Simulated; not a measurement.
Run report: Ir16O, geometry relaxation (part 2 of 3)

Continued. System: Ir16O (slab, 17 atoms in the cell). Method: DFT PBE+D3(BJ), scalar-relativistic, plane waves, PAW, no spin polarisation; cutoff 420 eV, 6×6×1 k-mesh, Gaussian smearing of 0.1 eV. The structure derives from an entry of the Crystallography Open Database. The input holds or restrains some coordinates.

Geometry of the input (Å; fractional positions):
```
5.4314  0.0000  0.0000
-2.7157  4.7037  0.0000
0.0000  0.0000  25.6520
Ir 0.3333  0.1667  0.3314
Ir 0.3333  0.6667  0.3314
Ir 0.8333  0.1667  0.3314
Ir 0.8333  0.6667  0.3314
Ir 0.6667  0.3333  0.4178
Ir 0.6667  0.8333  0.4178
Ir 0.1667  0.3333  0.4178
Ir 0.1667  0.8333  0.4178
Ir 0.0000  0.5000  0.5030
Ir 0.0000  0.0000  0.5030
Ir 0.5000  0.5000  0.5030
Ir 0.5000  0.0000  0.5030
Ir 0.3333  0.6667  0.5883
Ir 0.3333  0.1667  0.5883
Ir 0.8333  0.6667  0.5883
Ir 0.8333  0.1667  0.5883
O  0.0000  0.5000  0.6413
```

**Output, continued**
```
SCF iter   1: F=—  HF=-191533.067233 eV  |F-HF|=—  |Δ(HF+E_count)|=         —  Δρ=1.11e-3  dr2=9.49e-3  ethr=4.89e-5  p=-0.017 e·Å  D=-4.58e-3 V/Å  ΔV_dip=0.12 eV  dr2_dipole=2.19e-3  V_vac-E_F(+/−)=5.59/5.47 eV  ⟨swp⟩=2.1  Hψ=1990  notcnv=0  defer=89
efield: sawtooth ramp at fractional position 0.9363 (handed on by an earlier solve), width 0.1000; the density the first Hamiltonian is built on has a dipole p = -0.017 e·Å; the dipole correction subtracts the counter field D = -4.58e-3 V/Å, which shifts the + side's vacuum level by +0.12 eV against the − side's; the planar-averaged density in the ramp window peaks in size at 1.3e-6 e/Å³
preconditioner: auto → LDOS  [metal: Δε(μ)=0.035 eV  Ē_g=6.515 eV  σ=0.100 eV  W_gap=0.19  n_scr=126 (ndim 8)  ℏωp=17.8 eV  f_vac=0.591  D(μ)=17.99/eV (n_scr^D=108)  β→1.0]
SCF iter   2: F=—  HF=-191533.066862 eV  |F-HF|=—  |Δ(HF+E_count)|=   3.70e-4  Δρ=5.49e-4  dr2=3.54e-3  ethr=3.41e-6  p=-0.013 e·Å  D=-3.65e-3 V/Å  ΔV_dip=0.09 eV  dr2_dipole=2.91e-4  V_vac-E_F(+/−)=5.56/5.47 eV  ⟨swp⟩=3.1  Hψ=2290  notcnv=0  defer=91
SCF iter   3: F=—  HF=-191533.066341 eV  |F-HF|=—  |Δ(HF+E_count)|=   5.22e-4  Δρ=2.37e-4  dr2=1.22e-3  ethr=1.27e-6  p=-0.013 e·Å  D=-3.67e-3 V/Å  ΔV_dip=0.09 eV  dr2_dipole=9.37e-5  V_vac-E_F(+/−)=5.56/5.47 eV  ⟨swp⟩=2.4  Hψ=1997  notcnv=0  defer=91
SCF iter   4: F=—  HF=-191533.066109 eV  |F-HF|=—  |Δ(HF+E_count)|=   2.32e-4  Δρ=9.69e-5  dr2=1.59e-4  ethr=4.37e-7  p=-0.014 e·Å  D=-3.73e-3 V/Å  ΔV_dip=0.10 eV  dr2_dipole=3.14e-5  V_vac-E_F(+/−)=5.57/5.47 eV  ⟨swp⟩=2.7  Hψ=1804  notcnv=0  defer=91
SCF iter   5: F=—  HF=-191533.066105 eV  |F-HF|=—  |Δ(HF+E_count)|=   4.41e-6  Δρ=2.94e-5  dr2=1.69e-5  ethr=5.72e-8  p=-0.013 e·Å  D=-3.69e-3 V/Å  ΔV_dip=0.09 eV  dr2_dipole=1.94e-6  V_vac-E_F(+/−)=5.57/5.47 eV  ⟨swp⟩=2.4  Hψ=1930  notcnv=0  defer=91
SCF iter   6: F=—  HF=-191533.066851 eV  |F-HF|=—  |Δ(HF+E_count)|=   7.46e-4  Δρ=1.25e-5  dr2=1.12e-6  ethr=6.08e-9  p=-0.013 e·Å  D=-3.67e-3 V/Å  ΔV_dip=0.09 eV  dr2_dipole=2.08e-8  V_vac-E_F(+/−)=5.56/5.47 eV  ⟨swp⟩=2.4  Hψ=1665  notcnv=0  defer=91
SCF iter   7: F=—  HF=-191533.066852 eV  |F-HF|=—  |Δ(HF+E_count)|=   1.46e-6  Δρ=3.84e-6  dr2=1.59e-7  ethr=4.04e-10  p=-0.013 e·Å  D=-3.67e-3 V/Å  ΔV_dip=0.09 eV  dr2_dipole=5.78e-11  V_vac-E_F(+/−)=5.56/5.47 eV  ⟨swp⟩=2.4  Hψ=1669  notcnv=0  defer=91
SCF iter   8: F=-191533.066853 eV  HF=-191533.066852 eV  |F-HF|=9.27e-8  |Δ(HF+E_count)|=   3.31e-7  Δρ=1.50e-6  dr2=2.73e-8  ethr=3.60e-11  p=-0.013 e·Å  D=-3.67e-3 V/Å  ΔV_dip=0.09 eV  dr2_dipole=1.25e-9  V_vac-E_F(+/−)=5.56/5.47 eV  ⟨swp⟩=19.1  Hψ=9982  notcnv=0
SCF 5 converged in 8 iterations: F = -191533.066853 eV  dr2 = 2.73e-8
relax step   5: F+E_penalty+E_count = -191533.06685255 eV  Δ(F+E_penalty+E_count) = -1.780e-3 eV  max|allowed force component| = 2.254e-2 eV/Å  Δτ_max = 0.0157 Å  (8 SCF iters, accepted)
```

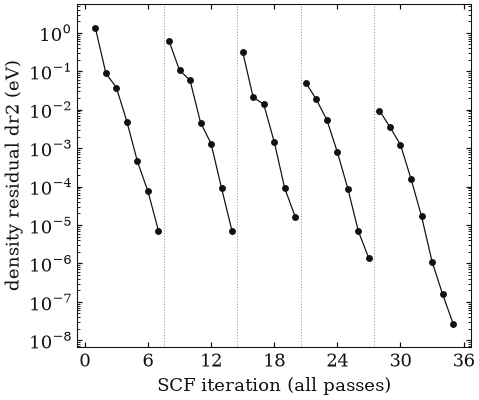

Figure 1. Convergence of the self-consistent field: density residual dr2 against the SCF iteration. The dotted lines part the SCF passes of the relaxation: geometry steps, rejected trials and re-solves on a re-selected basis. The 5 passes take 6 to 8 iterations each, 35 in all.

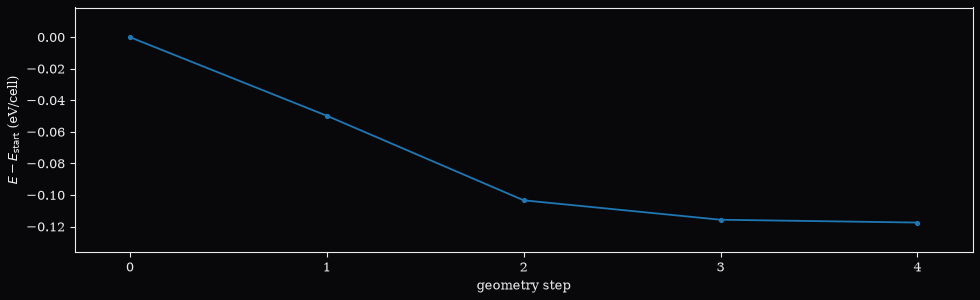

Figure 2. Progress of the restrained relaxation, step by step (the first geometry is step 0 here and step 1 in the log).

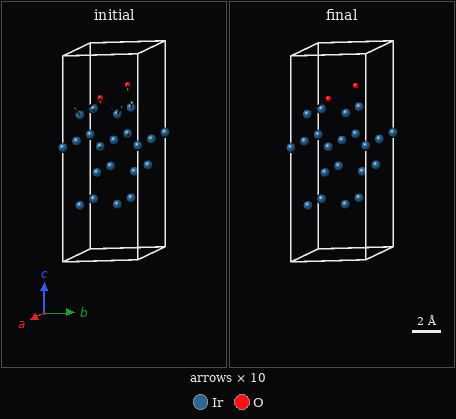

Figure 3. Before (left) and after (right) the restrained relaxation, at one scale (ball-and-stick view of the cell of the calculation, with the vacuum cut short, seen slightly off an axis). The yellow arrows give the displacements, magnified 10 times. Over 4 geometry steps the energy falls by 0.117 eV per cell of the calculation. Largest force component left free by the constraints: 1 eV/Å at the start, 0.023 eV/Å at the end. The largest moves, 0.081 Å, are those of Ir13, Ir15 and Ir16. Largest moves by element: Ir 0.081 Å, O 0.054 Å. The lattice vectors keep their values. Among the contacts that change: Ir13–O17 2.076 → 2.042 Å. Among the angles that change: Ir13–O17–Ir15 81.7° → 86.8°. (Atoms are counted from 1 in the order of the input.)

```
WARN: The input density's exchange-correlation potential varies sharply where the density is thin. Do not read a vacuum level from v_tot or v_xc, or from such a field of the output density. On a cell that repeats whose density bears no net charge and no dipole along the vacuum's axis use v_es (v_loc + v_h of the components); under efield.dipole_correction with no amplitude use v_es + v_field, which holds any external_charges[].barrier, or the levels of the report's work_function block, which leave it out; under a non-zero efield.amplitude the vacuum is tilted and has no level; on a cell that repeats and bears such a dipole with no correction it is tilted too, and efield.dipole_correction with no amplitude gives each side of its ramp a level where efield: is served; in a cell that repeats whose density bears a net charge (total_charge, or a fill off its count) it is curved and has none; of a slab under crystal.periodic whose density bears no net charge use v_es, which has a level on each side, short of where the two are joined; of another it falls or rises all the way out and has none; of a slab beside external_charges read slab_vacuum_level instead, which it has where they leave it neutral. The grid or the basis barely resolves most such structure, and the values can differ between equally converged runs; as a rule a tighter scf.convergence.dr2_threshold does not remove it. Where the density itself ripples (under the LDA too) a higher basis.ecutwfc lessens it. The files hold the spikes' plane waves up to the density's cutoff. Files: v_tot and the like, and their columns of v_z.tsv (output.write_potential); v_xc and the like, and their columns of v_comp_z.tsv (output.write_potential_components); where files of the output density stand in their place, no point of their own thin density is over the threshold below, and this is of outcome.potential() and, of a run that writes arrays (npy), the arrays of these names. Measured: with its Gaussian average of σ = 0.25 Å subtracted twice, the exchange-correlation potential is over 0.1 eV at 129 of the grid points where the equally averaged density (valence and model cores) is under 1e-3 e/Å³, and 0.140 eV at the most among them, at an averaged density of 1.7e-7 e/Å³. See output.write_potential in the manual, Limitations
SCF converged after 8 iterations
Free energy (F): -191533.066853 eV
Harris-Foulkes:  -191533.066852 eV  (|F-HF|=9.27e-8)
Internal energy: -191532.976639 eV  (E = F + TS)
E sigma→0 (E₀):  -191533.021746 eV
Entropy (-TS):   -0.090214 eV (-5.307 meV/atom)
Fermi energy:    5.445895 eV
Dipole field:    D = -0.003694 V/Å  (p = -0.013380 e·Å, saw-weighted, corrected)
Work function:   Φ+ = 5.5650 eV   Φ− = 5.4703 eV
Levels:          The Fermi level and band energies are counted from a zero that moves with the ramp; work functions are not
--- Per-component energies (eV) ---
  E_band       = -6820.729638
  E_kinetic    = 10125.063299
  E_local      = -518786.276603  (includes V_loc(G=0)·N_el)
  E_nonlocal   = 1214.579181
  E_hartree    = 254626.119176
  E_xc         = -4350.321367
  E_vxc        = -4880.554594  (∫ρ·V_xc dr)
  E_paw        = -147732.000776  (= ΣΔE_a)
  E_vpaw       = -3745.207728  (= ΣTr[D̂ρ^β])
  E_aug_tail   = 0.003275  (compensation charges beyond the density's cutoff)
  E_efield     = 0.000025  (sawtooth field / dipole correction)
  E_vefield    = -0.581508  (∫n·V_field dr)
  E_ewald      = 213378.694515
  E_disp       = -8.837364  (pairwise vdW)
  E_smearing   = -0.090214  (= −TS)
  E_closure    = 0.000000  (closes the sum)
  Σ components = -191533.066853   (vs F -191533.066853, Δ=0.00e0)
--- Forces (eV/Å), atoms counted from 1 ---
  atom   1  Ir    -0.00000000     0.00000000     0.34523749
  atom   2  Ir    -0.04629629    -0.02672918     0.27743703
  atom   3  Ir     0.00000000     0.05345835     0.27743703
  atom   4  Ir     0.04629629    -0.02672918     0.27743703
  atom   5  Ir     0.03201872     0.01848602    -0.36356478
  atom   6  Ir     0.00000000     0.00000000    -0.13571110
  atom   7  Ir    -0.03201872     0.01848602    -0.36356478
  atom   8  Ir    -0.00000000    -0.03697203    -0.36356478
  atom   9  Ir     0.00000000    -0.00000000     0.02254218
  atom  10  Ir    -0.00686010    -0.00396068     0.01355752
  atom  11  Ir     0.00000000     0.00792136     0.01355752
  atom  12  Ir     0.00686010    -0.00396068     0.01355752
  atom  13  Ir    -0.00618790    -0.00357259    -0.00451947
  atom  14  Ir     0.00000000    -0.00000000    -0.00124722
  atom  15  Ir     0.00618790    -0.00357259    -0.00451947
  atom  16  Ir     0.00000000     0.00714518    -0.00451947
  atom  17  O      0.00000000     0.00000000     0.00048123
  max |Σ_I F_I| component: 3.35e-5 eV/Å
--- Band table (eV; the first three rows and the last of 7) ---
  k-point 0: bands = ["-87.5134", "-87.4734", "-87.4734", "-87.4281", "-87.4071", "-87.3900", "-87.3900", "-87.3225", "-87.2955", "-87.2596", "-87.2596", "-86.8544", "-86.8167", "-86.8051", "-86.8051", "-86.6637", "-44.8066", "-44.7229", "-44.7076", "-44.7076", "-44.6606", "-44.6550", "-44.6244", "-44.6244", "-44.4581", "-44.4581", "-44.3634", "-44.3634", "-44.3400", "-44.2574", "-44.2419", "-44.2323", "-44.2323", "-44.2221", "-44.2221", "-44.1974", "-44.1481", "-44.1481", "-44.1066", "-44.1066",
      "-44.0882", "-44.0571", "-44.0571", "-44.0165", "-44.0165", "-44.0035", "-43.9442", "-43.9442", "-43.9314", "-43.9222", "-43.8184", "-43.8184", "-43.6012", "-43.5995", "-43.5995", "-43.5977", "-43.5573", "-43.5393", "-43.5393", "-43.5064", "-43.5064", "-43.4569", "-43.4569", "-43.4301", "-14.5088", "-5.0939", "-3.5679", "-2.6109", "-2.3740", "-2.3494", "-2.3494", "-2.2386", "-2.1768", "-2.1257", "-2.1257", "-1.7343", "-1.7343", "-1.7052", "-1.5930", "-1.5532",
      "-1.5532", "-1.0305", "-1.0305", "-0.9985", "-0.3910", "-0.3910", "-0.2093", "0.0729", "0.0729", "0.5329", "1.1438", "1.1438", "1.2257", "1.3474", "1.3474", "1.4181", "1.5132", "1.6018", "1.6018", "1.7461", "1.7461", "1.8468", "1.8720", "1.8720", "2.2933", "2.2933", "2.3891", "2.4790", "2.4790", "2.4960", "2.5849", "2.5849", "2.6798", "3.2754", "3.2866", "3.2866", "3.5019", "3.6248", "3.6248", "4.2502",
      "4.2502", "4.6392", "4.6392", "4.7841", "4.8530", "4.8848", "4.8848", "5.0275", "5.0275", "5.2393", "5.4105", "5.4105", "5.6988", "5.8454", "5.8454", "6.0130", "6.1172", "6.1783", "6.1783", "6.2953", "6.2953", "6.3508", "6.3772", "6.3772", "6.4408", "6.4408", "6.5765", "6.6917", "6.7071", "6.7071", "6.9242", "6.9242", "7.1004", "7.1018", "7.1018", "7.4212", "8.2787", "8.2787", "8.4343", "8.7678",
      "8.7678", "9.0057", "9.2448", "9.2448", "10.0149", "10.6821", "10.9459"]
  k-point 1: bands = ["-87.5106", "-87.4755", "-87.4734", "-87.4264", "-87.4075", "-87.3915", "-87.3900", "-87.3229", "-87.2937", "-87.2614", "-87.2597", "-86.8517", "-86.8177", "-86.8069", "-86.8051", "-86.6638", "-44.7819", "-44.6997", "-44.6857", "-44.6748", "-44.6413", "-44.6376", "-44.6060", "-44.6026", "-44.4517", "-44.4438", "-44.3713", "-44.3600", "-44.3430", "-44.2732", "-44.2656", "-44.2582", "-44.2251", "-44.2190", "-44.2120", "-44.1872", "-44.1439", "-44.1429", "-44.1307", "-44.1187",
      "-44.0935", "-44.0905", "-44.0643", "-43.9982", "-43.9931", "-43.9863", "-43.9767", "-43.9530", "-43.9430", "-43.9151", "-43.8269", "-43.8195", "-43.6225", "-43.6216", "-43.5948", "-43.5906", "-43.5574", "-43.5408", "-43.5388", "-43.5286", "-43.5118", "-43.4966", "-43.4665", "-43.4295", "-14.4986", "-4.8305", "-3.3269", "-2.4270", "-2.2936", "-2.1617", "-2.1166", "-2.0897", "-2.0389", "-1.9573", "-1.9208", "-1.6605", "-1.5473", "-1.5123", "-1.4340", "-1.3982",
      "-1.3928", "-0.9326", "-0.8150", "-0.7940", "-0.3420", "-0.2846", "-0.1158", "0.1162", "0.1357", "0.5407", "0.9638", "1.0360", "1.1127", "1.3077", "1.3360", "1.4387", "1.4688", "1.5021", "1.7814", "1.8056", "1.8465", "1.8591", "1.9029", "1.9381", "2.0689", "2.1302", "2.2415", "2.2455", "2.2965", "2.4496", "2.5193", "2.5857", "2.6899", "2.9031", "2.9373", "3.2563", "3.3885", "3.5427", "3.6577", "4.0395",
      "4.0710", "4.1784", "4.4225", "4.4783", "4.5558", "4.5628", "4.5976", "4.7005", "4.8130", "4.8198", "4.9221", "5.1084", "5.2564", "5.4703", "5.6090", "5.7330", "5.7567", "5.8119", "5.9196", "5.9293", "6.0039", "6.0698", "6.1434", "6.2031", "6.2117", "6.2836", "6.4608", "6.4687", "6.5009", "6.5846", "6.7052", "6.7292", "6.8225", "6.8861", "7.5451", "7.6541", "7.8498", "8.1819", "8.4757", "8.6897",
      "9.0570", "9.4989", "10.2759", "10.4877", "10.8269", "10.8774", "11.2572"]
```

The PBE+D3(BJ) relaxation behind this (17 atoms in its input) took 77 s on 4 threads of Intel Xeon Platinum 8488C (Sapphire Rapids), with a peak memory of 2.4 GiB. Launch command: `dft run input.yaml --threads 4 --pin off --max-ram 10240MiB --backend cpu --events-out ev --progress --plain --runs-dir out`. The host was shared with other jobs. The program was a development build.
